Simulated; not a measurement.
```yaml
crystal:
  lattice:
    - [4.03840, 0.00000, 0.00000]
    - [-2.01920, 3.49736, 0.00000]
    - [0.00000, 0.00000, 7.07607]
  atoms:
    - { symbol: As, position: [0.33333, 0.66667, 0.27067] }
    - { symbol: As, position: [0.66667, 0.33333, 0.72933] }
    - { symbol: Mn, position: [0.66667, 0.33333, 0.38453] }
    - { symbol: Mn, position: [0.33333, 0.66667, 0.61547] }
    - { symbol: Ca, position: [0.00000, 0.00000, 0.00000] }
```

Space group P-3m1; a cell that goes back to a database of computed crystals (as listed there, or changed since), not necessarily the ambient phase; the SCF solution may not be the lowest one; the program warned that another magnetic order may lie lower; spin-polarised.

Computed with Kohn-Sham DFT of a periodic cell, revPBE, built-in PAW.

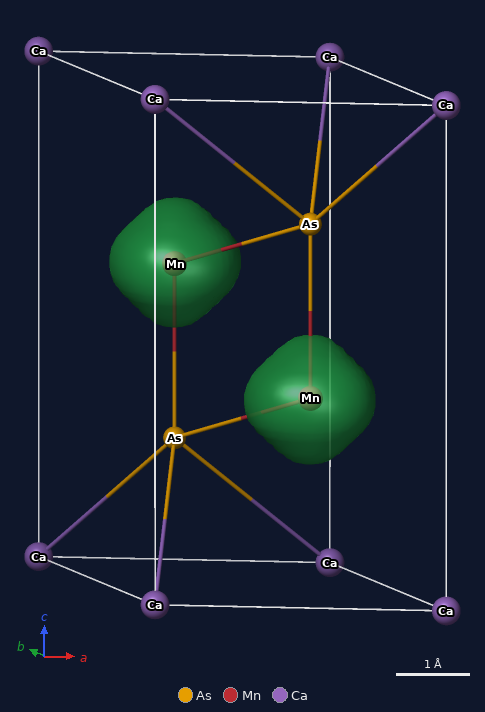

CaMn2As2. Isosurfaces of the magnetisation density (up minus down) at +0.2 (green) and −0.2 e/Å³ (red), seen slightly off an axis. Sticks mark near contacts.

The density is the valence pseudo-density of a PAW calculation; it isn't the true density close to the nuclei.

Q: Describe the spin distribution.

A: The largest spin moments sit on Mn: +2.7 μB (×2) in one cell of 5 atoms, with smaller moments on other sites: As (up to −0.10 μB): parallel moments (a ferromagnetic arrangement) in this solution. The cell of the calculation (5 atoms) carries 5.6 μB of net spin moment. Only one sign reaches the isovalue.

The revPBE cell relaxation behind this (5 atoms in its input) took 27 s of wall time on 2 threads of Intel Xeon 6975P-C (Granite Rapids), with a peak memory of 0.63 GiB. The command was `dft run input.yaml --threads 2 --pin off --max-ram 5632MiB --backend cpu --events-out ev --progress --plain --runs-dir out`. The host was shared, and the program was a development build.
